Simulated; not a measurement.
# Run report: AlRu, geometry relaxation (part 3 of 3)

Continued. System: AlRu (slab, 14 atoms in the cell). Method: DFT r2SCAN, scalar-relativistic, plane waves, PAW, no spin polarisation; cutoff 500 eV, 9×9×1 k-mesh, Gaussian smearing of 0.1 eV. The structure derives from an entry of the Crystallography Open Database. It belongs to a series of runs on one base structure; here: (1 1 1) slab, atoms relaxed.

Geometry of the input (Å; fractional positions):
```
4.2181  0.0000  0.0000
-2.1090  3.6530  0.0000
0.0000  0.0000  26.1931
Ru 0.3333  0.6667  0.2863
Al 0.6667  0.3333  0.3192
Ru 0.0000  0.0000  0.3521
Al 0.3333  0.6667  0.3849
Ru 0.6667  0.3333  0.4178
Al 0.0000  0.0000  0.4507
Ru 0.3333  0.6667  0.4836
Al 0.6667  0.3333  0.5164
Ru 0.0000  0.0000  0.5493
Al 0.3333  0.6667  0.5822
Ru 0.6667  0.3333  0.6151
Al 0.0000  0.0000  0.6479
Ru 0.3333  0.6667  0.6808
Al 0.6667  0.3333  0.7137
```

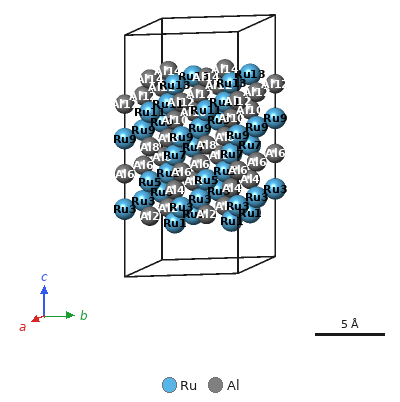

**Figure 1.** The geometry at step 3 of the log (spheres-only view of the 2 × 2 repeat of the cell, with the vacuum cut short, seen slightly off an axis; atoms are numbered from 1 in the order of the input).

## Output, continued
```
  k-point 1: bands = ["-69.0631", "-68.8782", "-68.8300", "-68.7939", "-68.7599", "-68.6705", "-68.6210", "-38.3615", "-38.3596", "-38.2952", "-38.1845", "-38.1829", "-38.1751", "-38.1621", "-38.1555", "-38.1542", "-38.0829", "-38.0785", "-38.0769", "-38.0186", "-38.0184", "-38.0027", "-37.9986", "-37.9928", "-37.9912", "-37.8640", "-37.8491", "-37.8489", "-4.7362", "-4.0480", "-2.8960", "-1.6884", "-0.7711", "-0.1868", "0.1347", "0.3675", "0.6835", "0.7920", "1.2168", "1.3083", "1.4252", "1.4917", "1.5364", "1.6309", "1.7661", "1.7866", "2.0697", "2.5395", "2.6570", "3.0470", "3.6568", "3.6584", "3.8435", "4.0159", "4.0965", "4.1797", "4.3913", "4.5116", "4.5834", "4.7262", "4.7467", "4.8668", "5.0083", "5.0964", "5.2011", "5.5185", "5.5979", "6.0281", "6.4712", "7.1558", "8.3269", "8.6350", "8.7793", "8.9387", "9.1832", "9.3060", "9.4393", "9.5987", "9.9233", "10.0267", "10.2096"]
  k-point 2: bands = ["-69.0625", "-68.8777", "-68.8289", "-68.7934", "-68.7618", "-68.6706", "-68.6213", "-38.3696", "-38.3630", "-38.3000", "-38.1928", "-38.1869", "-38.1821", "-38.1665", "-38.1594", "-38.1593", "-38.0812", "-38.0781", "-38.0758", "-38.0167", "-38.0165", "-37.9971", "-37.9949", "-37.9880", "-37.9817", "-37.8623", "-37.8482", "-37.8475", "-4.2538", "-3.5903", "-2.4863", "-1.3891", "-0.7394", "-0.3672", "-0.0951", "0.7041", "0.8169", "1.0006", "1.1206", "1.2473", "1.4617", "1.5881", "1.6415", "1.7079", "1.7753", "1.9629", "2.3017", "2.5624", "2.7818", "3.0066", "3.4314", "3.4365", "3.7248", "3.9452", "4.0100", "4.1480", "4.2366", "4.3741", "4.3758", "4.5412", "4.5625", "4.7368", "4.8363", "4.8634", "5.1557", "5.2794", "5.3353", "5.8483", "6.3373", "6.6088", "7.0904", "7.5834", "7.8462", "8.1627", "8.2772", "8.8293", "9.2387", "9.2761", "9.8803", "10.0278", "10.3675"]
  k-point 11: bands = ["-69.0613", "-68.8764", "-68.8262", "-68.7913", "-68.7673", "-68.6710", "-68.6219", "-38.3808", "-38.3791", "-38.3114", "-38.2039", "-38.2037", "-38.1994", "-38.1732", "-38.1707", "-38.1690", "-38.0784", "-38.0773", "-38.0727", "-38.0122", "-38.0120", "-37.9882", "-37.9794", "-37.9718", "-37.9700", "-37.8585", "-37.8463", "-37.8436", "-1.4751", "-1.4603", "-1.4382", "-1.0398", "-0.9699", "-0.8743", "-0.3435", "0.3453", "0.3846", "0.7122", "0.8508", "1.0486", "1.0699", "1.8932", "2.3803", "2.5229", "2.5685", "2.5776", "2.7264", "2.8200", "2.9227", "3.0549", "3.0961", "3.1562", "3.2127", "3.4402", "3.5346", "3.5584", "3.7620", "3.9849", "4.1334", "4.2018", "4.2313", "4.2648", "4.2968", "4.3727", "4.3794", "4.4247", "4.5159", "4.6024", "4.9101", "5.5047", "5.8717", "5.9599", "7.4342", "7.5992", "7.6180", "7.8271", "7.8798", "7.9150", "8.7641", "8.8896", "10.8820"]
--- Relaxed structure (5 steps of the walk, 5 accepted, 0 SCFs on fresh bases) ---
  F+E_penalty+E_count = -45021.87268140 eV   max|allowed force component| = 1.552e-2 eV/Å
  atoms:
    - { symbol: Ru, position: [0.3333333333333333, 0.6666666666666666, 0.2923800118994583] }
    - { symbol: Al, position: [0.6666666666666667, 0.33333333333333337, 0.320625835874174] }
    - { symbol: Ru, position: [-6.8831045984079425e-34, -5.301125423818908e-33, 0.34987903112464536] }
    - { symbol: Al, position: [0.3333333333333333, 0.6666666666666666, 0.3860616134139767] }
    - { symbol: Ru, position: [0.6666666666666667, 0.33333333333333337, 0.41805166388364323] }
    - { symbol: Al, position: [-4.00138576981523e-34, -1.68084464657529e-33, 0.44982970774186554] }
    - { symbol: Ru, position: [0.3333333333333333, 0.6666666666666666, 0.48279307056088494] }
    - { symbol: Al, position: [0.6666666666666667, 0.33333333333333337, 0.5168134043651387] }
    - { symbol: Ru, position: [2.275753640942625e-34, 2.009732844786925e-33, 0.5491594199534833] }
    - { symbol: Al, position: [0.3333333333333333, 0.6666666666666666, 0.5827863683727105] }
    - { symbol: Ru, position: [0.6666666666666667, 0.33333333333333337, 0.614459506400113] }
    - { symbol: Al, position: [1.3805767117157705e-33, 4.681007981386436e-33, 0.6465526826816558] }
    - { symbol: Ru, position: [0.3333333333333333, 0.6666666666666666, 0.6829097685778133] }
    - { symbol: Al, position: [0.6666666666666667, 0.33333333333333337, 0.7076979151504369] }
```

## Trajectory as extended XYZ (Å, eV, eV/Å), 5 frames, from step=1 to step=5
```
14
Lattice="4.2181 0.0000 0.0000 -2.1090 3.6530 0.0000 0.0000 0.0000 26.1931" Properties=species:S:1:pos:R:3:forces:R:3 step=1 energy=-45021.69420
Ru    0.0000    2.4353    7.5000    0.0000   0.0000   1.0845
Al    2.1090    1.2177    8.3610    0.0000   0.0000  -0.0136
Ru    0.0000    0.0000    9.2220    0.0000   0.0000  -0.5035
Al    0.0000    2.4353   10.0830    0.0000   0.0000  -0.3576
Ru    2.1090    1.2177   10.9440    0.0000   0.0000  -0.0267
Al    0.0000    0.0000   11.8050    0.0000   0.0000  -0.0844
Ru    0.0000    2.4353   12.6661    0.0000   0.0000  -0.1979
Al    2.1090    1.2177   13.5271    0.0000   0.0000   0.1530
Ru    0.0000    0.0000   14.3881    0.0000   0.0000   0.0557
Al    0.0000    2.4353   15.2491    0.0000   0.0000   0.1066
Ru    2.1090    1.2177   16.1101    0.0000   0.0000   0.2434
Al    0.0000    0.0000   16.9711    0.0000   0.0000  -0.1473
Ru    0.0000    2.4353   17.8321    0.0000   0.0000   0.4696
Al    2.1090    1.2177   18.6931    0.0000   0.0000  -0.7833
14
Lattice="4.2181 0.0000 0.0000 -2.1090 3.6530 0.0000 0.0000 0.0000 26.1931" Properties=species:S:1:pos:R:3:forces:R:3 step=2 energy=-45021.85492
Ru    0.0000    2.4353    7.6760    0.0000   0.0000  -0.2325
Al    2.1090    1.2177    8.3990    0.0000   0.0000   0.0314
Ru    0.0000    0.0000    9.1856    0.0000   0.0000  -0.1250
Al    0.0000    2.4353   10.1000    0.0000   0.0000   0.2876
Ru    2.1090    1.2177   10.9514    0.0000   0.0000   0.0628
Al    0.0000    0.0000   11.7853    0.0000   0.0000   0.0100
Ru    0.0000    2.4353   12.6538    0.0000   0.0000  -0.1730
Al    2.1090    1.2177   13.5294    0.0000   0.0000   0.0545
Ru    0.0000    0.0000   14.3776    0.0000   0.0000   0.0604
Al    0.0000    2.4353   15.2500    0.0000   0.0000   0.0402
Ru    2.1090    1.2177   16.0881    0.0000   0.0000   0.0848
Al    0.0000    0.0000   16.9429    0.0000   0.0000  -0.1122
Ru    0.0000    2.4353   17.8433    0.0000   0.0000   0.2811
Al    2.1090    1.2177   18.5696    0.0000   0.0000  -0.2616
14
Lattice="4.2181 0.0000 0.0000 -2.1090 3.6530 0.0000 0.0000 0.0000 26.1931" Properties=species:S:1:pos:R:3:forces:R:3 step=3 energy=-45021.87169
Ru    0.0000    2.4353    7.6617    0.0000   0.0000  -0.0579
Al    2.1090    1.2177    8.3980    0.0000   0.0000   0.0283
Ru    0.0000    0.0000    9.1652    0.0000   0.0000   0.0004
Al    0.0000    2.4353   10.1064    0.0000   0.0000   0.0923
Ru    2.1090    1.2177   10.9580    0.0000   0.0000  -0.0896
Al    0.0000    0.0000   11.7825    0.0000   0.0000   0.0097
Ru    0.0000    2.4353   12.6444    0.0000   0.0000   0.0053
Al    2.1090    1.2177   13.5372    0.0000   0.0000  -0.0010
Ru    0.0000    0.0000   14.3844    0.0000   0.0000   0.0008
Al    0.0000    2.4353   15.2639    0.0000   0.0000  -0.0137
Ru    2.1090    1.2177   16.0900    0.0000   0.0000   0.0659
Al    0.0000    0.0000   16.9385    0.0000   0.0000  -0.0332
Ru    0.0000    2.4353   17.8821    0.0000   0.0000   0.0252
Al    2.1090    1.2177   18.5395    0.0000   0.0000  -0.0324
14
Lattice="4.2181 0.0000 0.0000 -2.1090 3.6530 0.0000 0.0000 0.0000 26.1931" Properties=species:S:1:pos:R:3:forces:R:3 step=4 energy=-45021.87268
Ru    0.0000    2.4353    7.6583    0.0000   0.0000  -0.0053
Al    2.1090    1.2177    8.3982    0.0000   0.0000  -0.0007
Ru    0.0000    0.0000    9.1644    0.0000   0.0000  -0.0108
Al    0.0000    2.4353   10.1122    0.0000   0.0000   0.0064
Ru    2.1090    1.2177   10.9501    0.0000   0.0000   0.0155
Al    0.0000    0.0000   11.7824    0.0000   0.0000   0.0075
Ru    0.0000    2.4353   12.6459    0.0000   0.0000   0.0030
Al    2.1090    1.2177   13.5370    0.0000   0.0000  -0.0099
Ru    0.0000    0.0000   14.3842    0.0000   0.0000   0.0000
Al    0.0000    2.4353   15.2650    0.0000   0.0000  -0.0035
Ru    2.1090    1.2177   16.0946    0.0000   0.0000  -0.0054
Al    0.0000    0.0000   16.9352    0.0000   0.0000  -0.0070
Ru    0.0000    2.4353   17.8875    0.0000   0.0000  -0.0005
Al    2.1090    1.2177   18.5368    0.0000   0.0000   0.0105
14
Lattice="4.2181 0.0000 0.0000 -2.1090 3.6530 0.0000 0.0000 0.0000 26.1931" Properties=species:S:1:pos:R:3:forces:R:3 step=5 energy=-45021.87268
Ru    0.0000    2.4353    7.6583    0.0000   0.0000  -0.0053
Al    2.1090    1.2177    8.3982    0.0000   0.0000  -0.0006
Ru    0.0000    0.0000    9.1644    0.0000   0.0000  -0.0109
Al    0.0000    2.4353   10.1122    0.0000   0.0000   0.0064
Ru    2.1090    1.2177   10.9501    0.0000   0.0000   0.0155
Al    0.0000    0.0000   11.7824    0.0000   0.0000   0.0075
Ru    0.0000    2.4353   12.6459    0.0000   0.0000   0.0030
Al    2.1090    1.2177   13.5370    0.0000   0.0000  -0.0098
Ru    0.0000    0.0000   14.3842    0.0000   0.0000   0.0000
Al    0.0000    2.4353   15.2650    0.0000   0.0000  -0.0035
Ru    2.1090    1.2177   16.0946    0.0000   0.0000  -0.0054
Al    0.0000    0.0000   16.9352    0.0000   0.0000  -0.0071
Ru    0.0000    2.4353   17.8875    0.0000   0.0000  -0.0004
Al    2.1090    1.2177   18.5368    0.0000   0.0000   0.0105
```

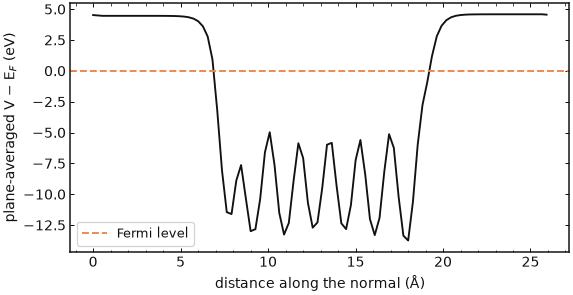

**Figure 2.** Plane average of the electrostatic potential energy of an electron across the cell, from the Fermi level. The vacuum level lies 4.59 eV above the Fermi level on the upper side and 4.46 eV on the lower.

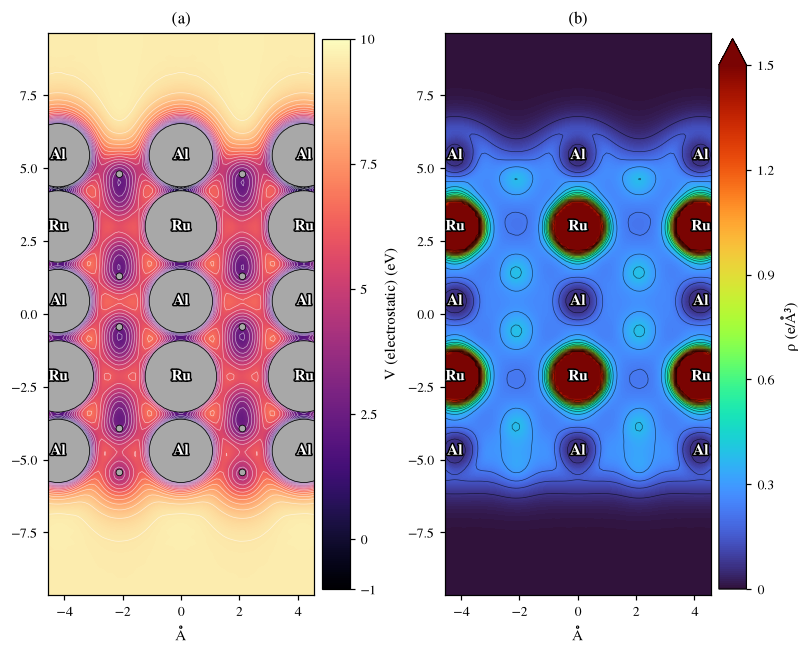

**Figure 3.** (a) electrostatic potential energy of an electron; (b) valence electron density on the (010) plane of the calculation cell, a cut from vacuum to vacuum. Grey discs, where drawn, cover atomic cores. The section cuts through Al and Ru sites. Al–Ru (2.44 Å): ρ at the midpoint is about 0.47 e/Å³. Al–Ru (2.55 Å): ρ at the midpoint is about 0.39 e/Å³. Al–Ru (2.59 Å): ρ at the midpoint is about 0.35 e/Å³. The density dies away to nearly zero in the vacuum. The fields are those of the smooth PAW valence density.

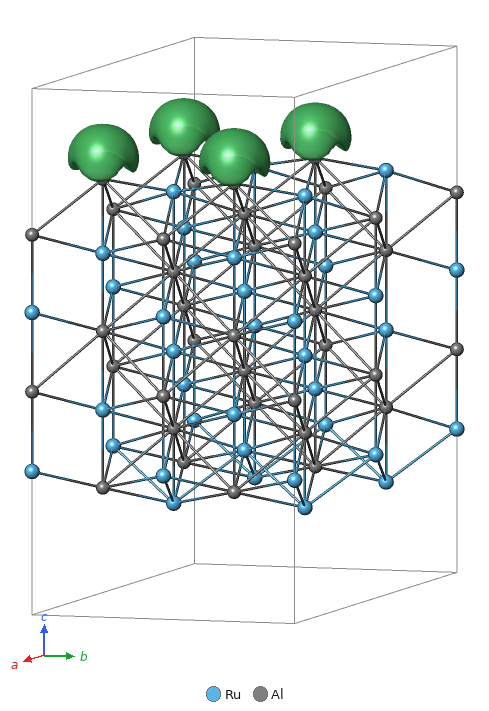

**Figure 4.** Isosurface of the electron localisation function at 0.7 (green), seen at an oblique angle. Only the valence region is drawn (cores and ρ < 0.01 e/Å³ removed). Sticks mark near contacts. Values along some short contacts: Al–Ru (2.44 Å): the ELF is about 0.40 at the midpoint; no localised pair between them. Ru–Ru (2.86 Å): the ELF is about 0.35 at the midpoint (no localised pair between them).

## Summary

| quantity | value |
| --- | --- |
| outcome | converged |
| electrons treated | 133 |
| free energy | −45021.8727 eV |
| work function, top face | 4.59 eV |
| work function, bottom face | 4.46 eV |
| Fermi energy | 5.076 eV |
| gap on the k-point mesh | none (metallic) |
| final volume | 403.59 Å³ |
| work function (upper face) | 4.59 eV |
| largest force (length of the vector) at the end | 0.015 eV/Å |
| wall time | 2.1 min (CPU time 4.1 min) |
| peak memory | 1.8 GiB |

The program warns: the exchange-correlation potential is rough where the density is thin.

Hardware used: 2 threads of Intel Xeon 6975P-C (Granite Rapids). The host was shared, and the program was a development build.
